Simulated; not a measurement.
# Single-point calculation, with input and output: SiO$_{2}$ (part 2 of 2)

The same run, continued: SiO$_{2}$ (slab, 30 atoms in the cell); DFT PBEsol, scalar-relativistic, plane waves, PAW, no spin polarisation; cutoff 420 eV, 5×4×1 k-mesh, Gaussian smearing of 0.05 eV. The structure derives from an entry of the Crystallography Open Database.

### Output, continued
```
--- Forces (eV/Å), atoms counted from 1 ---
  atom   1  O     -0.27570234    -1.11826389     0.68118932
  atom   2  Si    -0.71338654     0.90725913     2.79602196
  atom   3  O      1.31206071    -1.89103645    -0.59454318
  atom   4  O     -1.30896348    -1.39473189    -0.75914429
  atom   5  Si     1.11424629     3.96216002    -1.82615298
  atom   6  O     -0.11284695     0.46763066    -1.34775193
  atom   7  O     -0.07037091    -0.45209162     0.93037068
  atom   8  Si     0.18023807    -0.59380757     0.61367561
  atom   9  O     -0.15947388     0.19051273     0.00620754
  atom  10  O      0.11000252     0.19458690     0.00116152
  atom  11  Si    -0.08236672    -0.31161836    -0.39209375
  atom  12  O      0.00780721    -0.02825268    -0.24765205
  atom  13  O     -0.00019949     0.00537647     0.14624818
  atom  14  Si    -0.00621183    -0.00967281     0.15884445
  atom  15  O      0.00517116     0.00383311    -0.00035350
  atom  16  O      0.00517082    -0.00383195     0.00034883
  atom  17  Si    -0.00621243     0.00966821    -0.15882724
  atom  18  O     -0.00020023    -0.00537389    -0.14626204
  atom  19  O      0.00780616     0.02825020     0.24764522
  atom  20  Si    -0.08236618     0.31162078     0.39210208
  atom  21  O      0.11000603    -0.19459315    -0.00116457
  atom  22  O     -0.15947640    -0.19051949    -0.00620974
  atom  23  Si     0.18023916     0.59381482    -0.61367394
  atom  24  O     -0.07037036     0.45209248    -0.93036688
  atom  25  O     -0.11284819    -0.46763117     1.34774489
  atom  26  Si     1.11421798    -3.96204758     1.82605733
  atom  27  O     -1.30896079     1.39472325     0.75915117
  atom  28  O      1.31206233     1.89103526     0.59454532
  atom  29  Si    -0.71338381    -0.90724510    -2.79598645
  atom  30  O     -0.27567853     1.11814664    -0.68109612
  max |Σ_I F_I| component: 3.54e-5 eV/Å
--- Stress (GPa, compression-positive) ---
        0.380830      -0.000005       0.000003
       -0.000004      -0.561589       0.051955
        0.000003       0.051955      -0.314594
  P = ⅓ Tr σ = -0.1651 GPa (-1.651 kbar)
--- Band table (eV; the first three rows and the last of 11) ---
  k-point 0: bands = ["-23.1427", "-23.0618", "-22.8302", "-22.5654", "-22.3497", "-22.1814", "-22.0033", "-21.7217", "-21.5151", "-21.5137", "-21.3283", "-21.0716", "-21.0701", "-21.0245", "-20.9855", "-20.9794", "-20.9786", "-20.9519", "-17.6341", "-17.6339", "-13.2485", "-12.8912", "-12.3464", "-11.7865", "-11.3760", "-11.1062", "-10.6703", "-10.1094", "-9.6637", "-9.5897", "-9.5775", "-9.5120", "-9.3878", "-9.2732", "-9.1848", "-9.0405", "-9.0361", "-8.8924", "-7.3424", "-7.3202", "-7.0481", "-7.0325", "-6.7338", "-6.7287", "-6.6251", "-6.5314", "-6.3890", "-6.2540", "-6.2259", "-6.1520", "-6.0982", "-6.0590", "-6.0020", "-5.9231", "-5.8128", "-5.7175", "-5.5878", "-5.5825", "-5.4918", "-5.3565", "-5.3483", "-5.2794", "-5.2608", "-5.2186", "-4.9169", "-4.9057", "-4.7166", "-4.6952", "-4.4687", "-4.3181", "-4.2873", "-4.2475", "-4.1380", "-3.9561", "-3.4359", "-3.4300", "-2.0347", "-2.0225", "-1.9497", "-1.9461", "-1.8336", "-1.8301", "2.2168", "3.1569", "3.8125", "3.9748", "4.1904", "4.2204", "4.2644", "4.3945", "4.4490", "4.9026", "5.0265", "5.0298", "5.2407", "5.2916", "5.3106", "5.5518", "5.6595", "5.7335", "5.8106", "5.9531", "6.1233", "6.2351", "6.2960", "6.4879", "6.5094", "6.6018", "6.7585", "6.8955"]
  k-point 1: bands = ["-23.0962", "-23.0344", "-22.8260", "-22.6437", "-22.5832", "-21.9735", "-21.8932", "-21.6999", "-21.5149", "-21.5136", "-21.3607", "-21.1641", "-21.0669", "-21.0239", "-20.9809", "-20.9795", "-20.9726", "-20.9543", "-17.6332", "-17.6331", "-13.0905", "-12.7910", "-12.3587", "-12.0276", "-11.9660", "-10.5674", "-10.4399", "-10.0611", "-9.6688", "-9.5930", "-9.5597", "-9.5553", "-9.3449", "-9.2979", "-9.2015", "-9.1192", "-9.0903", "-8.9760", "-7.3598", "-7.3176", "-7.0774", "-7.0418", "-6.7303", "-6.6607", "-6.5891", "-6.4685", "-6.3459", "-6.2604", "-6.2496", "-6.1514", "-6.1054", "-6.0776", "-6.0329", "-5.9014", "-5.7624", "-5.7095", "-5.6670", "-5.6048", "-5.5486", "-5.4854", "-5.3781", "-5.2101", "-5.1560", "-5.0954", "-4.9942", "-4.8763", "-4.7290", "-4.6246", "-4.5222", "-4.4199", "-4.2929", "-4.2680", "-4.0955", "-3.9825", "-3.4480", "-3.4425", "-2.0225", "-2.0156", "-1.9482", "-1.9451", "-1.8349", "-1.8326", "2.4918", "3.2925", "3.8179", "3.9592", "4.2109", "4.2799", "4.3706", "4.4346", "4.4751", "4.5853", "4.9363", "5.0667", "5.1998", "5.3690", "5.4981", "5.5817", "5.6442", "5.7074", "5.8367", "5.8792", "5.9226", "5.9738", "6.0649", "6.2394", "6.3437", "6.4247", "6.5030", "6.5819"]
  k-point 2: bands = ["-23.0150", "-23.0085", "-22.7985", "-22.7733", "-22.7145", "-21.8838", "-21.7923", "-21.6146", "-21.5141", "-21.5139", "-21.3494", "-21.3388", "-21.0648", "-21.0235", "-20.9808", "-20.9795", "-20.9638", "-20.9590", "-17.6324", "-17.6323", "-12.7003", "-12.6955", "-12.4313", "-12.4098", "-12.3008", "-10.2189", "-10.1868", "-10.0419", "-9.7125", "-9.7078", "-9.5367", "-9.5357", "-9.2719", "-9.2521", "-9.2350", "-9.1906", "-9.1635", "-9.1324", "-7.3710", "-7.3191", "-7.1030", "-7.0524", "-6.6863", "-6.6388", "-6.5446", "-6.3947", "-6.3205", "-6.2914", "-6.1930", "-6.1893", "-6.1265", "-6.0703", "-5.9963", "-5.9172", "-5.8951", "-5.7154", "-5.6612", "-5.6527", "-5.5852", "-5.4660", "-5.3909", "-5.1106", "-5.0906", "-5.0488", "-5.0188", "-4.7926", "-4.7752", "-4.6706", "-4.6140", "-4.4782", "-4.3366", "-4.1811", "-4.0643", "-4.0496", "-3.4600", "-3.4548", "-2.0135", "-2.0113", "-1.9461", "-1.9445", "-1.8345", "-1.8329", "3.1626", "3.2701", "3.4997", "3.8348", "4.1827", "4.4194", "4.4663", "4.4708", "4.5443", "4.5677", "4.7934", "5.1436", "5.2645", "5.3628", "5.4319", "5.5072", "5.6344", "5.6486", "5.7368", "5.7882", "5.8383", "5.9086", "6.0042", "6.1934", "6.1986", "6.2898", "6.2952", "6.4213"]
  k-point 10: bands = ["-22.8445", "-22.7933", "-22.5185", "-22.4816", "-22.3892", "-22.1531", "-22.1021", "-21.9383", "-21.8932", "-21.7239", "-21.4113", "-21.3752", "-21.1027", "-21.0969", "-21.0355", "-21.0294", "-20.9219", "-20.9198", "-17.6175", "-17.6175", "-12.4740", "-12.2326", "-11.8597", "-11.7305", "-11.4690", "-10.8913", "-10.8151", "-10.4644", "-10.4328", "-10.0821", "-9.3757", "-9.3237", "-9.1729", "-9.0735", "-8.9910", "-8.9410", "-8.9026", "-8.8630", "-7.1853", "-7.1682", "-7.0412", "-7.0175", "-6.8284", "-6.6761", "-6.5794", "-6.5620", "-6.4709", "-6.4518", "-6.3063", "-6.2794", "-6.1855", "-6.0987", "-6.0540", "-6.0151", "-5.9429", "-5.8459", "-5.8024", "-5.7591", "-5.6859", "-5.5877", "-5.4472", "-5.3344", "-5.2482", "-5.1222", "-5.0274", "-4.9596", "-4.8611", "-4.7978", "-4.6285", "-4.5496", "-4.4729", "-4.3303", "-4.2418", "-4.1302", "-3.4323", "-3.4272", "-2.0356", "-2.0276", "-1.9265", "-1.9242", "-1.7477", "-1.7444", "3.5115", "3.6552", "3.8478", "4.1913", "4.3437", "4.5827", "4.7042", "5.0343", "5.1081", "5.1926", "5.2631", "5.3455", "5.4324", "5.5982", "5.6636", "5.7843", "5.8813", "5.9035", "6.0148", "6.0959", "6.1350", "6.1890", "6.2548", "6.3391", "6.4212", "6.5839", "6.6276", "6.7156"]
```

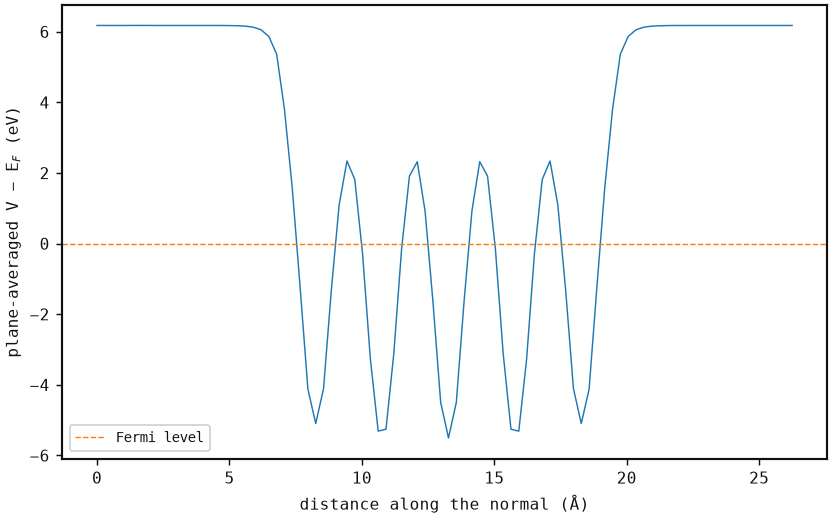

*Plane average of the electrostatic potential energy of an electron across the cell, from the Fermi level.*

The vacuum level lies 6.18 eV above the Fermi level.

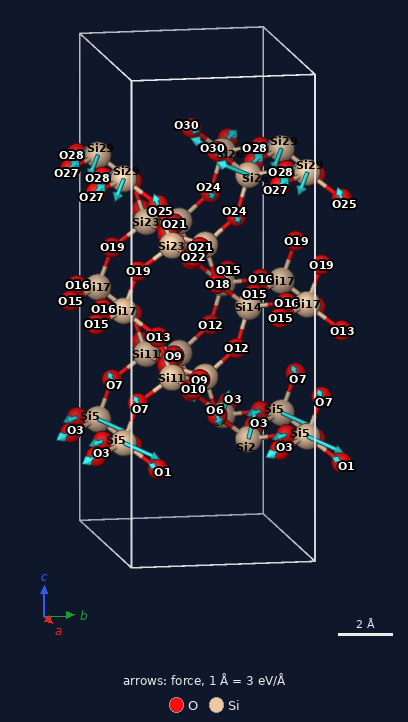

*Forces on the atoms as teal arrows (ball-and-stick view of the 2 × 1 repeat of the cell, with the vacuum cut short, seen slightly off an axis; bonded neighbours outside the cell are drawn too; atoms are numbered from 1 in the order of the input); the smallest are left out.*

The largest act on Si5, Si26 (4.50 eV/Å); Si2, Si29 (3.02 eV/Å); O3, O28 (2.38 eV/Å); O4, O27 (2.06 eV/Å), among others. The geometry is not a stationary point of this energy.

### Results in brief

```tsv
quantity	value
outcome	converged
electrons treated	160
free energy	−17454.0593 eV
vacuum level above the Fermi level, top face	6.18 eV
vacuum level above the Fermi level, bottom face	6.18 eV
Fermi energy	−1.870 eV
gap on the k-point mesh	0.08 eV
work function (upper face)	6.18 eV
largest force (length of the vector)	4.503 eV/Å
wall time	24 s (CPU time 93 s)
peak memory	2.4 GiB
```
